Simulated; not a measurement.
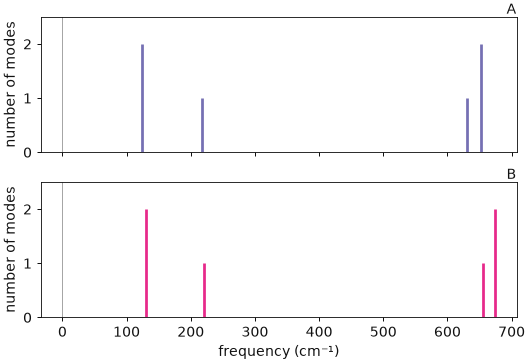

The figure compares two calculations of the zone-centre optical phonon frequencies (the three acoustic modes are left out). The first is for Ta₂C, space group P-3m1 (No. 164).

Starting cell:
```
CELL_PARAMETERS angstrom
3.07716 0.00000 0.00000
-1.53858 2.66489 0.00000
0.00000 0.00000 4.88808
ATOMIC_POSITIONS crystal
Ta 0.33333 0.66667 0.25308
Ta 0.66667 0.33333 0.74692
C 0.00000 0.00000 0.00000
```

Computed with an electronic-structure code: harmonic phonon frequencies at the zone centre with atoms at rest in the given cell, without the long-range term of polar modes, the three translations left out, imaginary frequencies are negative; plane waves with PAW datasets, Γ-centred k mesh. Level: LDA, no spin polarisation.

```
       setting            value
   wave cutoff           420 eV
        k mesh          18×18×8
   occupations      Fermi–Dirac
smearing width          0.15 eV
      pressure            0 GPa
 phonon method  linear response
```

In the second, the level changes from LDA to r2SCAN, and the cell is that level's own (13.81 against 13.36 Å³/atom). The second calculation uses wave cutoff 500.0 eV.

Question: Which of A and B is the second calculation, and what did the change do?

Answer: A. The highest mode falls from 674.0 to 652.3 cm⁻¹ (−3.2 %) and the lowest optical mode falls from 130.3 to 124.7 cm⁻¹ (−4.3 %).

For both, limits of the calculation: metal sensitive to the k mesh.

Wall-clock times: LDA phonon run, 3 min; r2SCAN phonon run, 13 min. They ran on one thread of Intel Xeon Platinum 8488C (Sapphire Rapids). Launch command: `dft run input.yaml --threads 1 --pin off --max-ram 3072MiB --backend cpu --events-out ev --progress --plain --runs-dir out`. The times give a sense of scale, and aren't a controlled comparison. The hosts were shared, and the program was a development build.
